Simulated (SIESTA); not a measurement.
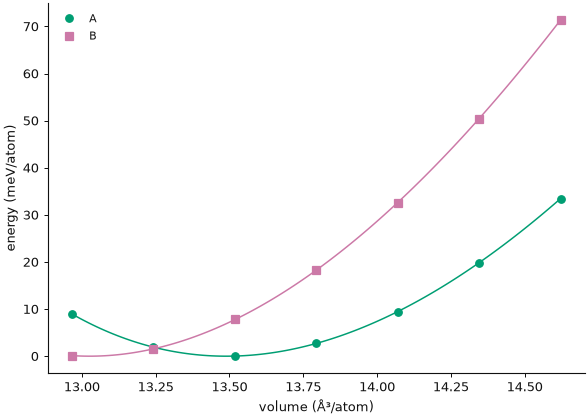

The figure compares two calculations of the energy against volume, each curve from its own zero. The first is for Cu₃N, space group Pm-3m (No. 221).

The cell holds 4 atoms.

Computed with SIESTA 5.4.2: DFT in numerical atomic orbitals with pseudopotentials, no spin polarisation; energies at scaled volumes of the given cell, shape and fractions fixed, counted from the fit's minimum, third-order Birch-Murnaghan fit. Level: PBEsol.

```json
{"setting": "k mesh", "value": "7×7×7"}
{"setting": "occupations", "value": "Fermi–Dirac"}
{"setting": "smearing width", "value": "0.05 eV"}
{"setting": "potentials", "value": "PseudoDojo 0.4 standard, converted to PSML, two zetas on semicore shells"}
{"setting": "program settings", "value": "basis DZP, mesh cutoff 800 Ry"}
```

In the second, the level changes from PBEsol to LDA.

> Which of A and B is the second calculation, and what did the change do?

B. The equilibrium volume falls from 13.49 to 13.03 Å³/atom (−3.4 %) and the bulk modulus rises from 132 to 142 GPa (+7.6 %).

For both, limits of the calculation: mulliken charges of long orbitals; short basis over semicore shells.

V0 and the bulk modulus come from third-order Birch–Murnaghan fits.

Wall times with 4 atoms in the input: LDA single point (7 runs), 53 to 67 s each; PBEsol single point (7 runs), 73 s to 1.7 min each; LDA equation of state, 6.8 min; PBEsol equation of state, 11 min. They ran on one thread of AMD EPYC 7R43 (Zen 3) or Intel Xeon Platinum 8488C (Sapphire Rapids). The times give a sense of scale, and aren't a controlled comparison. The hosts were shared with other jobs.
